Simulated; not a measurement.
Geometry relaxation, with input and output: AlCu3

System: AlCu3 (Pm-3m, 4 atoms in the cell).
Method: DFT r2SCAN, scalar-relativistic, plane waves, PAW, no spin polarisation.

The structure derives from a Materials Project entry.

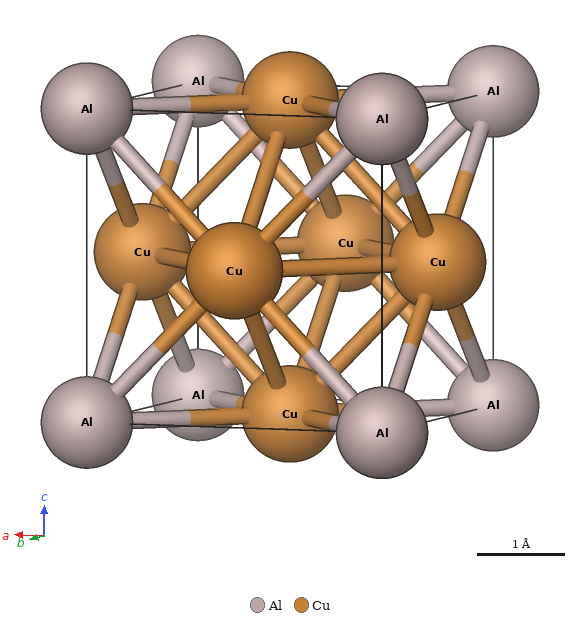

**Figure 1.** The starting structure (ball-and-stick view of the cell of the calculation, seen at an oblique angle). An atom can appear more than once, as a periodic image.

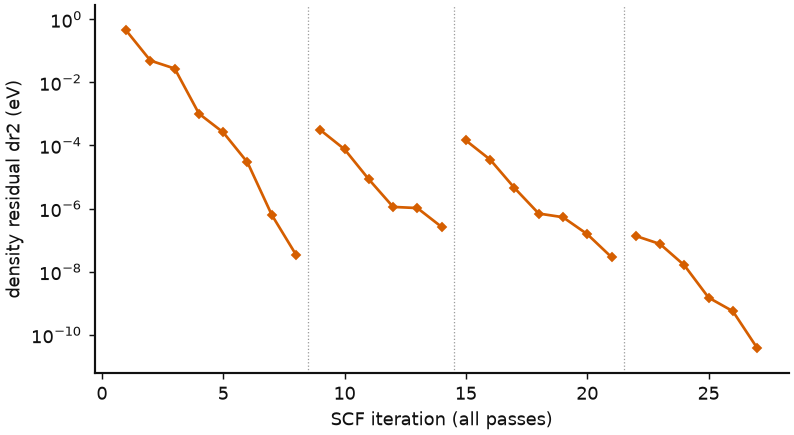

**Figure 2.** Convergence of the self-consistent field: density residual dr2 against the SCF iteration. The dotted lines part the SCF passes of the relaxation: geometry steps, rejected trials and re-solves on a re-selected basis. The passes take 8, 6, 7 and 6 iterations.

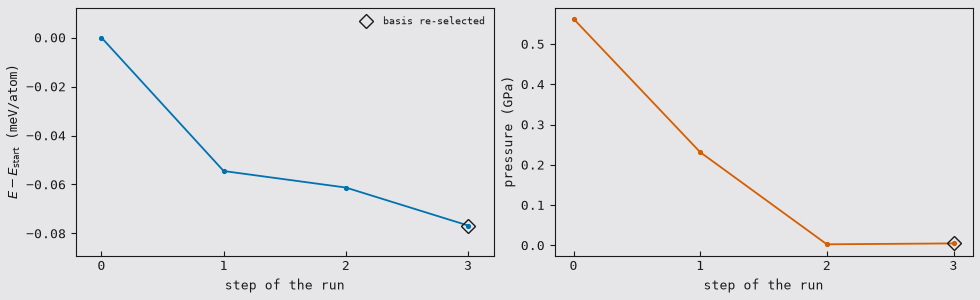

**Figure 3.** Progress of the relaxation, step by step (the first geometry is step 0 here and step 1 in the log). No atom moves by more than 0.005 Å relative to the cell. Over 2 geometry steps the energy falls by 0.1 meV per atom. All forces vanish by symmetry, so only the cell relaxes. The pressure goes from 0.56 to 0.00 GPa. A last SCF at the same geometry on a re-selected plane-wave basis shifts the energy by next to nothing (0.0 meV per atom).

The input and output of the run follow.

## The input
```yaml
crystal:
  lattice:
    - [3.63737667, 0.0, 0.0]
    - [0.0, 3.63737667, 0.0]
    - [0.0, 0.0, 3.63737667]
  atoms:
    - { symbol: Al, position: [0.0, 0.0, 0.0] }
    - { symbol: Cu, position: [0.5, 0.5, 0.0] }
    - { symbol: Cu, position: [0.5, 0.0, 0.5] }
    - { symbol: Cu, position: [0.0, 0.5, 0.5] }
basis:
  ecutwfc: 500
kpoints:
  mp_grid: { grid: [12, 12, 12] }
hamiltonian:
  xc: r2scan
scf:
  occupations: { method: gaussian, width: 0.1 }
output:
  forces: true
  stress: true
  eigenvalues: true
relax:
  adjacent_minimum: "off"
  f_tol: 0.005
  max_steps: 80
  cell: { stress_tol: 0.05 }
```

Run as:
```bash
dft run input.yaml --threads 2 --pin off --max-ram 5120MiB --backend cpu --events-out ev --progress --plain --runs-dir out
```

## The program's output
```
Engine: dft, x86_64-unknown-linux-gnu
Pseudopotentials: kind: paw
Pseudopotential: Al, paw, valence charge 3, recommended cutoff 500 eV (meta_gga), Al.paw
Pseudopotential: Cu, paw, valence charge 19, recommended cutoff 500 eV (meta_gga), Cu.paw
Functional definition: r2SCAN
  parameter k0 = 0.174
  parameter k1 = 0.065
  parameter a1 = 4.9479
  exchange = r2scan_x(k0 = k0, k1 = k1, a1 = a1)
  correlation = r2scan_c
Crystal: 4 atoms, lattice volume = 48.124 Å³
Basis set: ecut = 500 eV, 1213 PW (Γ), exchange–correlation on 108×108×108 points (64 copies of the dense FFT grid, shifted against one another)
Bands: 36, of which v1, the nominal top of the filled ones, is band 30 counted from 1 (29 counted from 0)
Symmetry: 48 space group operations
Space group: Pm-3m (ITA 221), of the structure as read, at distance tolerance 3.6e-5 Å
k-points: 84 of 1728
Non-local potential: Al, projectors of the file, l = 0: 2, l = 1: 2, l = 2: 1
Non-local potential: Cu, projectors of the file, l = 0: 3, l = 1: 2, l = 2: 3, l = 3: 1
PAW form: soft (Blöchl's): semilocal exchange-correlation on the pseudo side does not see the compensation charge
PAW frozen core: Al, regenerated for the run's functional (the file was generated under x = pbe(κ = 0.804, μ = 0.2195149727645171), c = pbe(β = 0.06672455060314922))
PAW frozen core: Cu, regenerated for the run's functional (the file was generated under x = pbe(κ = 0.804, μ = 0.2195149727645171), c = pbe(β = 0.06672455060314922))
PAW one-centre angular grid: Al, 302 points (default); XC on 160 Gauss nodes
PAW one-centre angular grid: Cu, 590 points (default); XC on 160 Gauss nodes
Initial density: superposition of atomic densities (neutral atoms: chi_scale 0, normalization atom), corrected by the library's trained network
Initial wavefunctions: pseudopotential atomic-orbital guess
Functional: x = r2scan, c = r2scan; τ floored in thin density (d = 2e-4 eV/Å³)
SCF iter   1: F=—  HF=-20434.952378 eV  |F-HF|=—  |Δ(HF+E_count)|=         —  Δρ=3.89e-2  dr2=4.41e-1  dr2_τ=7.95e-3  ethr=1.77e-3  ⟨swp⟩=5.3  Hψ=10694  notcnv=0  defer=34
preconditioner: auto → Kerker (q_TF=auto, 2.830 Å⁻¹)  [metal: Δε(μ)=0.027 eV  Ē_g=9.602 eV  σ=0.100 eV  W_gap=0.15  n_scr=18 (ndim 8)  ℏωp=32.1 eV  f_vac=0.001  D(μ)=0.66/eV (n_scr^D=0)]
SCF iter   2: F=—  HF=-20434.928732 eV  |F-HF|=—  |Δ(HF+E_count)|=   2.36e-2  Δρ=1.56e-2  dr2=4.89e-2  dr2_τ=3.83e-3  ethr=7.35e-4  ⟨swp⟩=2.0  Hψ=5465  notcnv=0  defer=114
SCF iter   3: F=—  HF=-20434.893742 eV  |F-HF|=—  |Δ(HF+E_count)|=   3.50e-2  Δρ=8.19e-3  dr2=2.74e-2  dr2_τ=1.25e-4  ethr=8.15e-5  ⟨swp⟩=2.0  Hψ=5610  notcnv=0  defer=114
SCF iter   4: F=—  HF=-20434.886699 eV  |F-HF|=—  |Δ(HF+E_count)|=   7.04e-3  Δρ=1.29e-3  dr2=1.02e-3  dr2_τ=2.12e-5  ethr=4.57e-5  ⟨swp⟩=1.3  Hψ=3788  notcnv=0  defer=113
SCF iter   5: F=—  HF=-20434.887215 eV  |F-HF|=—  |Δ(HF+E_count)|=   5.16e-4  Δρ=5.89e-4  dr2=2.60e-4  dr2_τ=2.22e-6  ethr=1.70e-6  ⟨swp⟩=2.0  Hψ=4493  notcnv=0  defer=113
SCF iter   6: F=—  HF=-20434.887165 eV  |F-HF|=—  |Δ(HF+E_count)|=   4.95e-5  Δρ=2.53e-4  dr2=2.91e-5  dr2_τ=1.22e-7  ethr=4.34e-7  ⟨swp⟩=2.0  Hψ=4245  notcnv=0  defer=113
SCF iter   7: F=—  HF=-20434.887155 eV  |F-HF|=—  |Δ(HF+E_count)|=   1.09e-5  Δρ=4.56e-5  dr2=6.32e-7  dr2_τ=7.87e-9  ethr=4.85e-8  ⟨swp⟩=2.0  Hψ=3950  notcnv=0  defer=113
SCF iter   8: F=-20434.887155 eV  HF=-20434.887155 eV  |F-HF|=1.73e-9  |Δ(HF+E_count)|=   9.51e-8  Δρ=8.39e-6  dr2=3.44e-8  dr2_τ=2.28e-10  ethr=1.67e-10  ⟨swp⟩=8.2  Hψ=13158  notcnv=0
SCF 1 converged in 8 iterations: F = -20434.887155 eV  dr2 = 3.44e-8
  greatest PAW one-centre occupation: 1.000 electrons in one spin orbital (limit 2), on the Cu atom at site 1 (counted from 0), in its partial waves of l = 0
relax step   1: F+E_penalty+E_count = -20434.88715467 eV  Δ(F+E_penalty+E_count) = +0.000e0 eV  max|allowed force component| = 6.699e-29 eV/Å  Δτ_max = 0.0000 Å  P = +0.563 GPa  Ω = 48.124 Å³  (8 SCF iters, dr2 threshold 1.00e-7 eV, accepted)
Crystal: 4 atoms, lattice volume = 48.228 Å³
Basis set: ecut = 500 eV, 1237 PW (Γ), exchange–correlation on 108×108×108 points (64 copies of the dense FFT grid, shifted against one another)
Initial density: handed on by an earlier stage of this run
Initial wavefunctions: those handed on with the density
iter 1 solved again at ethr=5.87e-7 eV; its pass at ethr=3.10e-3 eV (dr2=3.52e-4 eV) is discarded
SCF iter   1: F=—  HF=-20434.887199 eV  |F-HF|=—  |Δ(HF+E_count)|=         —  Δρ=9.93e-4  dr2=3.10e-4  dr2_τ=1.54e-4  ethr=5.87e-7  ⟨swp⟩=1.1  Hψ=10069  notcnv=0
preconditioner: auto → Kerker (q_TF=auto, 2.829 Å⁻¹)  [metal: Δε(μ)=0.098 eV  Ē_g=9.379 eV  σ=0.100 eV  W_gap=0.47  n_scr=18 (ndim 8)  ℏωp=32.1 eV  f_vac=0.002  D(μ)=0.95/eV (n_scr^D=6)]
SCF iter   2: F=—  HF=-20434.887407 eV  |F-HF|=—  |Δ(HF+E_count)|=   2.08e-4  Δρ=6.27e-4  dr2=7.57e-5  dr2_τ=2.66e-6  ethr=5.17e-7  ⟨swp⟩=2.7  Hψ=5259  notcnv=0
SCF iter   3: F=—  HF=-20434.887373 eV  |F-HF|=—  |Δ(HF+E_count)|=   3.32e-5  Δρ=1.16e-4  dr2=8.45e-6  dr2_τ=4.90e-8  ethr=1.26e-7  ⟨swp⟩=2.1  Hψ=4558  notcnv=0
SCF iter   4: F=—  HF=-20434.887372 eV  |F-HF|=—  |Δ(HF+E_count)|=   9.02e-7  Δρ=4.96e-5  dr2=1.13e-6  dr2_τ=1.50e-8  ethr=1.41e-8  ⟨swp⟩=2.0  Hψ=4398  notcnv=0
SCF iter   5: F=—  HF=-20434.887374 eV  |F-HF|=—  |Δ(HF+E_count)|=   1.18e-6  Δρ=7.03e-5  dr2=1.04e-6  dr2_τ=1.72e-9  ethr=6.67e-10  ⟨swp⟩=5.0  Hψ=12013  notcnv=0
SCF iter   6: F=-20434.887373 eV  HF=-20434.887374 eV  |F-HF|=1.81e-7  |Δ(HF+E_count)|=   2.49e-8  Δρ=3.29e-5  dr2=2.62e-7  dr2_τ=5.31e-10  ethr=6.67e-10  ⟨swp⟩=2.4  Hψ=10286  notcnv=0
SCF 2 converged in 6 iterations: F = -20434.887373 eV  dr2 = 2.62e-7
  greatest PAW one-centre occupation: 1.000 electrons in one spin orbital (limit 2), on the Cu atom at site 3 (counted from 0), in its partial waves of l = 0
relax step   2: F+E_penalty+E_count = -20434.88737349 eV  Δ(F+E_penalty+E_count) = -2.188e-4 eV  max|allowed force component| = 1.492e-29 eV/Å  Δτ_max = 0.0000 Å  P = +0.231 GPa  Ω = 48.228 Å³  energy of the carried Pulay correction = -3.830e-5 eV  (6 SCF iters, dr2 threshold 4.00e-7 eV, accepted)
Crystal: 4 atoms, lattice volume = 48.301 Å³
iter 1 solved again at ethr=2.72e-7 eV; its pass at ethr=3.10e-3 eV (dr2=1.63e-4 eV) is discarded
SCF iter   1: F=—  HF=-20434.887311 eV  |F-HF|=—  |Δ(HF+E_count)|=         —  Δρ=6.67e-4  dr2=1.44e-4  dr2_τ=7.57e-5  ethr=2.72e-7  ⟨swp⟩=1.1  Hψ=10075  notcnv=0
preconditioner: auto → Kerker (q_TF=auto, 2.829 Å⁻¹)  [metal: Δε(μ)=0.098 eV  Ē_g=9.366 eV  σ=0.100 eV  W_gap=0.48  n_scr=18 (ndim 8)  ℏωp=32.1 eV  f_vac=0.002  D(μ)=0.96/eV (n_scr^D=6)]
SCF iter   2: F=—  HF=-20434.887431 eV  |F-HF|=—  |Δ(HF+E_count)|=   1.19e-4  Δρ=4.32e-4  dr2=3.56e-5  dr2_τ=1.20e-6  ethr=2.40e-7  ⟨swp⟩=2.7  Hψ=5233  notcnv=0
SCF iter   3: F=—  HF=-20434.887400 eV  |F-HF|=—  |Δ(HF+E_count)|=   3.07e-5  Δρ=8.15e-5  dr2=4.52e-6  dr2_τ=2.13e-8  ethr=5.93e-8  ⟨swp⟩=2.0  Hψ=4482  notcnv=0
SCF iter   4: F=—  HF=-20434.887400 eV  |F-HF|=—  |Δ(HF+E_count)|=   4.45e-7  Δρ=3.68e-5  dr2=6.97e-7  dr2_τ=8.28e-9  ethr=7.54e-9  ⟨swp⟩=2.0  Hψ=4395  notcnv=0
SCF iter   5: F=—  HF=-20434.887400 eV  |F-HF|=—  |Δ(HF+E_count)|=   5.37e-7  Δρ=4.94e-5  dr2=5.33e-7  dr2_τ=7.91e-10  ethr=2.23e-10  ⟨swp⟩=5.0  Hψ=12039  notcnv=0
SCF iter   6: F=—  HF=-20434.887400 eV  |F-HF|=—  |Δ(HF+E_count)|=   7.25e-9  Δρ=2.48e-5  dr2=1.55e-7  dr2_τ=2.90e-10  ethr=8.88e-10  ⟨swp⟩=1.0  Hψ=3025  notcnv=0
SCF iter   7: F=-20434.887400 eV  HF=-20434.887400 eV  |F-HF|=2.04e-8  |Δ(HF+E_count)|=   2.00e-8  Δρ=9.70e-6  dr2=2.89e-8  dr2_τ=5.16e-11  ethr=2.23e-10  ⟨swp⟩=3.4  Hψ=8537  notcnv=0
SCF 3 converged in 7 iterations: F = -20434.887400 eV  dr2 = 2.89e-8
relax step   3: F+E_penalty+E_count = -20434.88740005 eV  Δ(F+E_penalty+E_count) = -2.656e-5 eV  max|allowed force component| = 1.035e-29 eV/Å  Δτ_max = 0.0000 Å  P = +0.003 GPa  Ω = 48.301 Å³  energy of the carried Pulay correction = -6.509e-5 eV  (7 SCF iters, dr2 threshold 1.34e-7 eV, accepted)
Initial wavefunctions: pseudopotential atomic-orbital guess (no wavefunctions were taken with the density)
iter 1 solved again at ethr=5.04e-9 eV; its pass at ethr=3.10e-3 eV (dr2=3.02e-6 eV) is discarded
SCF iter   1: F=—  HF=-20434.887434 eV  |F-HF|=—  |Δ(HF+E_count)|=         —  Δρ=1.20e-4  dr2=1.36e-7  dr2_τ=7.77e-9  ethr=5.04e-9  ⟨swp⟩=3.7  Hψ=19516  notcnv=0
preconditioner: auto → Kerker (q_TF=auto, 2.829 Å⁻¹)  [metal: Δε(μ)=0.096 eV  Ē_g=9.362 eV  σ=0.100 eV  W_gap=0.47  n_scr=18 (ndim 8)  ℏωp=32.1 eV  f_vac=0.002  D(μ)=0.96/eV (n_scr^D=6)]
SCF iter   2: F=—  HF=-20434.887455 eV  |F-HF|=—  |Δ(HF+E_count)|=   2.00e-5  Δρ=6.15e-5  dr2=7.54e-8  dr2_τ=3.07e-7  ethr=2.26e-10  ⟨swp⟩=2.0  Hψ=4545  notcnv=0
SCF iter   3: F=—  HF=-20434.887461 eV  |F-HF|=—  |Δ(HF+E_count)|=   6.13e-6  Δρ=2.49e-5  dr2=1.60e-8  dr2_τ=4.84e-8  ethr=1.26e-10  ⟨swp⟩=2.0  Hψ=4545  notcnv=0
SCF iter   4: F=—  HF=-20434.887462 eV  |F-HF|=—  |Δ(HF+E_count)|=   1.14e-6  Δρ=1.54e-6  dr2=1.51e-9  dr2_τ=8.32e-11  ethr=2.67e-11  ⟨swp⟩=2.0  Hψ=4546  notcnv=0
SCF iter   5: F=—  HF=-20434.887462 eV  |F-HF|=—  |Δ(HF+E_count)|=   1.33e-9  Δρ=1.40e-6  dr2=5.60e-10  dr2_τ=2.14e-11  ethr=2.51e-12  ⟨swp⟩=2.0  Hψ=4504  notcnv=0
SCF iter   6: F=-20434.887462 eV  HF=-20434.887462 eV  |F-HF|=1.46e-11  |Δ(HF+E_count)|=  2.76e-10  Δρ=3.22e-7  dr2=3.84e-11  dr2_τ=4.24e-13  ethr=1.00e-12  ⟨swp⟩=3.1  Hψ=11568  notcnv=0
SCF 4 converged in 6 iterations: F = -20434.887462 eV  dr2 = 3.84e-11
  greatest PAW one-centre occupation: 1.000 electrons in one spin orbital (limit 2), on the Cu atom at site 2 (counted from 0), in its partial waves of l = 0
relax step   4: F+E_penalty+E_count = -20434.88746181 eV  Δ(F+E_penalty+E_count) = -6.176e-5 eV  max|allowed force component| = 7.753e-30 eV/Å  Δτ_max = 0.0000 Å  P = +0.005 GPa  Ω = 48.301 Å³  stress off target by 4.77e-3 GPa  SCF on the basis re-selected at this cell (its energy is not comparable with the rows above)  (6 SCF iters)
basis re-selected at this cell: Δ(F+E_penalty+E_count) = -6.176e-5 eV, ΔP = +0.002 GPa vs the last step (what re-selecting the basis moved, of the pressure what is left beyond the Pulay correction that the steps carried, after the strain that the cell walked since its last selection, with what the two solves' SCF thresholds leave and, on support functions, any second-order correction that the steps lacked; it is no measure of the basis error at this ecutwfc). This SCF's stress stands 4.77e-3 GPa from its target on what of the cell is left free (relax.cell.stress_tol is 5.00e-2 GPa) and its largest allowed force component is 7.75e-30 eV/Å (relax.f_tol is 5.00e-3 eV/Å): within both
SCF converged after 6 iterations
Free energy (F): -20434.887462 eV
Harris-Foulkes:  -20434.887462 eV  (|F-HF|=1.46e-11)
Internal energy: -20434.882656 eV  (E = F + TS)
E sigma→0 (E₀):  -20434.885059 eV
Entropy (-TS):   -0.004806 eV (-1.201 meV/atom)
Fermi energy:    15.198456 eV
--- Per-component energies (eV) ---
  E_band       = -1236.802935
  E_kinetic    = 924.226171
  E_local      = -13980.594976  (includes V_loc(G=0)·N_el)
  E_nonlocal   = 1190.443268
  E_hartree    = 6239.116385
  E_xc         = -290.205946
  E_vxc        = -409.055668  (∫ρ·V_xc dr)
  E_paw        = -5503.242873  (= ΣΔE_a)
  E_vpaw       = -1468.933248  (= ΣTr[D̂ρ^β])
  E_aug_tail   = 0.000427  (compensation charges beyond the density's cutoff)
  E_vtau       = 28.879186  (kinetic-family band-sum trace: ∫τ·v_τ [+ j·A + Jᵃ·Aᵃ] dr)
  E_ewald      = -9013.661680
  E_core_change = -0.963432  (= ΣΔE_core)
  E_smearing   = -0.004806  (= −TS)
  E_closure    = -0.000000  (closes the sum)
  Σ components = -20434.887462   (vs F -20434.887462, Δ=0.00e0)
--- Forces (eV/Å), atoms counted from 1 ---
  atom   1  Al     0.00000000     0.00000000    -0.00000000
  atom   2  Cu    -0.00000000    -0.00000000     0.00000000
  atom   3  Cu     0.00000000    -0.00000000     0.00000000
  atom   4  Cu    -0.00000000     0.00000000    -0.00000000
  max |Σ_I F_I| component: 5.77e-30 eV/Å
--- Stress (GPa, compression-positive) ---
        0.004773       0.000000       0.000000
        0.000000       0.004773       0.000000
        0.000000       0.000000       0.004773
  P = ⅓ Tr σ = 0.0048 GPa (0.048 kbar)
--- Band table (eV; the first three rows and the last of 84) ---
  k-point 0: bands = ["-101.7868", "-101.7743", "-101.7743", "-57.6446", "-57.6446", "-57.6446", "-57.6255", "-57.6255", "-57.6255", "-57.5124", "-57.5124", "-57.5124", "4.0345", "9.6559", "10.2300", "10.2300", "10.5485", "10.5485", "10.5485", "12.0032", "12.0032", "12.0032", "12.6120", "12.6120", "12.8510", "13.1259", "13.1259", "13.1259", "14.8952", "14.8952", "14.8952", "19.7801", "19.7801", "20.7380", "26.3886", "26.3886"]
  k-point 1: bands = ["-101.7866", "-101.7745", "-101.7743", "-57.6441", "-57.6441", "-57.6440", "-57.6257", "-57.6257", "-57.6255", "-57.5130", "-57.5127", "-57.5127", "4.1191", "9.6782", "10.1904", "10.2748", "10.5596", "10.5596", "10.5652", "11.9765", "11.9765", "11.9863", "12.5801", "12.6128", "12.8280", "13.0084", "13.0084", "13.1260", "14.4269", "15.1098", "15.1098", "19.7945", "20.1375", "21.0704", "25.8288", "25.8288"]
  k-point 2: bands = ["-101.7861", "-101.7751", "-101.7743", "-57.6428", "-57.6428", "-57.6425", "-57.6262", "-57.6262", "-57.6256", "-57.5148", "-57.5135", "-57.5135", "4.3713", "9.6985", "10.0779", "10.4037", "10.5916", "10.5916", "10.6131", "11.9019", "11.9019", "11.9377", "12.4804", "12.6127", "12.7615", "12.7665", "12.7665", "13.1261", "13.5067", "15.6418", "15.6418", "19.8377", "20.4611", "22.3532", "24.4635", "24.4635"]
  k-point 83: bands = ["-101.7785", "-101.7785", "-101.7785", "-57.6597", "-57.6597", "-57.6597", "-57.6018", "-57.6018", "-57.6018", "-57.5795", "-57.4937", "-57.4937", "8.5596", "9.9741", "9.9741", "9.9741", "11.4863", "11.4863", "11.4863", "12.0393", "12.0393", "12.0393", "12.0638", "12.0638", "12.0638", "12.2217", "12.2217", "12.9405", "12.9405", "12.9405", "13.7248", "16.7736", "17.1205", "17.1205", "17.1205", "32.6709"]
--- Relaxed structure (3 steps of the walk, 3 accepted, 1 SCFs on fresh bases) ---
  F+E_penalty+E_count = -20434.88746181 eV   max|allowed force component| = 7.753e-30 eV/Å   (the final SCF, on the basis selected at the relaxed cell)
  cell:  # Å, volume = 48.3008 Å³
    - [3.641816333242291, -3.4508595825639617e-34, 8.024708101613482e-36]
    - [-3.4508595825639617e-34, 3.641816333242291, 0.0]
    - [8.024708101613482e-36, 0.0, 3.641816333242291]
  atoms:
    - { symbol: Al, position: [1.4822772687655718e-36, 1.163415298244899e-37, 7.756101988324407e-38] }
    - { symbol: Cu, position: [0.5, 0.5, 8.617891098807338e-39] }
    - { symbol: Cu, position: [0.5, -9.048785653132927e-38, 0.5] }
    - { symbol: Cu, position: [-1.7235782197865197e-37, 0.5, 0.5] }
```

## Trajectory as extended XYZ (Å, eV, eV/Å), 4 frames, from step=1 to step=4
```
4
Lattice="3.6374 0.0000 0.0000 0.0000 3.6374 0.0000 0.0000 0.0000 3.6374" Properties=species:S:1:pos:R:3:forces:R:3 step=1 energy=-20434.88716 pressure_GPa=0.56
Al    0.0000    0.0000    0.0000    0.0000   0.0000   0.0000
Cu    1.8187    1.8187    0.0000    0.0000   0.0000   0.0000
Cu    1.8187    0.0000    1.8187    0.0000   0.0000   0.0000
Cu    0.0000    1.8187    1.8187    0.0000   0.0000   0.0000
4
Lattice="3.6400 0.0000 0.0000 0.0000 3.6400 0.0000 0.0000 0.0000 3.6400" Properties=species:S:1:pos:R:3:forces:R:3 step=2 energy=-20434.88737 pressure_GPa=0.23
Al    0.0000    0.0000    0.0000    0.0000   0.0000   0.0000
Cu    1.8200    1.8200    0.0000    0.0000   0.0000   0.0000
Cu    1.8200    0.0000    1.8200    0.0000   0.0000   0.0000
Cu    0.0000    1.8200    1.8200    0.0000   0.0000   0.0000
4
Lattice="3.6418 0.0000 0.0000 0.0000 3.6418 0.0000 0.0000 0.0000 3.6418" Properties=species:S:1:pos:R:3:forces:R:3 step=3 energy=-20434.88740 pressure_GPa=0.00
Al    0.0000    0.0000    0.0000    0.0000   0.0000   0.0000
Cu    1.8209    1.8209    0.0000    0.0000   0.0000   0.0000
Cu    1.8209    0.0000    1.8209    0.0000   0.0000   0.0000
Cu    0.0000    1.8209    1.8209    0.0000   0.0000   0.0000
4
Lattice="3.6418 0.0000 0.0000 0.0000 3.6418 0.0000 0.0000 0.0000 3.6418" Properties=species:S:1:pos:R:3:forces:R:3 step=4 energy=-20434.88746 pressure_GPa=0.00
Al    0.0000    0.0000    0.0000    0.0000   0.0000   0.0000
Cu    1.8209    1.8209    0.0000    0.0000   0.0000   0.0000
Cu    1.8209    0.0000    1.8209    0.0000   0.0000   0.0000
Cu    0.0000    1.8209    1.8209    0.0000   0.0000   0.0000
```

## Results in brief

| quantity | value |
| --- | --- |
| outcome | converged |
| space group (tolerance 0.01 Å) | Pm-3m (221) |
| electrons treated | 60 |
| free energy | −20434.8875 eV |
| Fermi energy | 15.198 eV |
| gap on the k-point mesh | none (metallic) |
| pressure | 0.00 GPa |
| final volume | 48.30 Å³ |
| largest force (length of the vector) at the end | under 0.001 eV/Å |
| final cell | a = 3.642 Å, b = 3.642 Å, c = 3.642 Å, α = 90.00°, β = 90.00°, γ = 90.00° |
| hardware | 2 threads of Oxide Virtual Turin-like (Zen 5), 32 GiB of memory available, shared host |
| wall time | 27 s (CPU time 50 s) |
| peak memory | 0.57 GiB |
